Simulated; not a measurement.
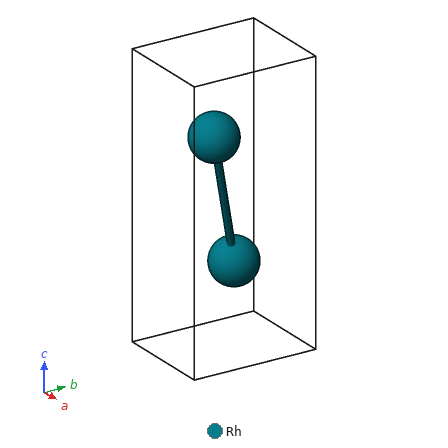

System: Rh, space group P6_3/mmc (No. 194). The picture shows the conventional cell.

Structure:
```
CELL_PARAMETERS angstrom
2.70364 0.00000 0.00000
-1.35182 2.34142 0.00000
0.00000 0.00000 4.34862
ATOMIC_POSITIONS crystal
Rh 0.66667 0.33333 0.75000
Rh 0.33333 0.66667 0.25000
```

How it was computed, with an electronic-structure code: third-order Birch-Murnaghan fit to density functional energies at scaled volumes of the given relaxed cell, shape and atoms relaxed at each volume (as far as symmetry leaves them free); energies count from the fitted minimum; plane waves with PAW datasets, Γ-centred k mesh. Level: r2SCAN, no spin polarisation.

| setting | value |
| --- | --- |
| wave cutoff | 500 eV |
| k mesh | 18×18×10 |
| occupations | Gaussian |
| smearing width | 0.1 eV |

What does the calculation give for the energy above the minimum and pressure against volume? The volume takes the values 12.112, 12.525, 12.938, 13.351, 13.764, 14.177, 14.590, 15.141 Å³/atom.

A third-order Birch–Murnaghan fit gives V0 = 13.76 Å³/atom, B0 = 280 GPa and B′ = 5.1. The energy above the minimum is 223.6 meV/atom at volume 12.112 Å³/atom and 99.3 meV/atom at 15.141 Å³/atom; the lowest computed point is at volume 13.764 Å³/atom (0.0 meV/atom). The pressure falls from 49.53 GPa at volume 12.112 Å³/atom to −20.78 GPa at 15.141 Å³/atom, and changes sign near 13.76 Å³/atom. The solid is metallic at every point.

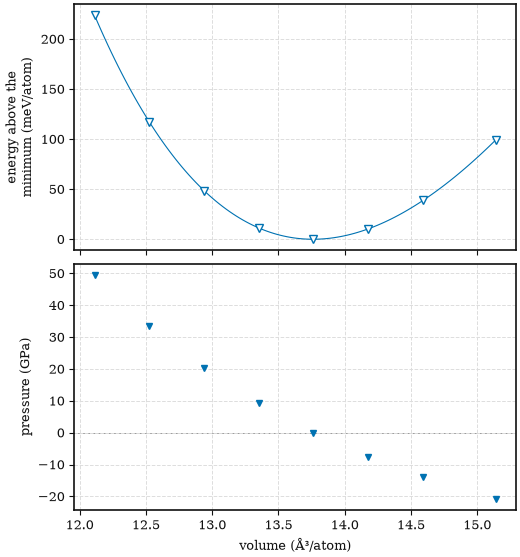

Wall-clock times with 2 atoms in the input, where recorded: r2SCAN fixed-volume relaxation (7 runs), 36 to 48 s each; r2SCAN cell relaxation, 59 s. They ran on one thread of Intel Xeon Platinum 8375C (Ice Lake). Launch command: `dft run input.yaml --threads 1 --pin off --max-ram 2560MiB --backend cpu --events-out ev --progress --plain --runs-dir out`. This isn't a like-for-like benchmark. The hosts were shared with other jobs. The program was a development build.
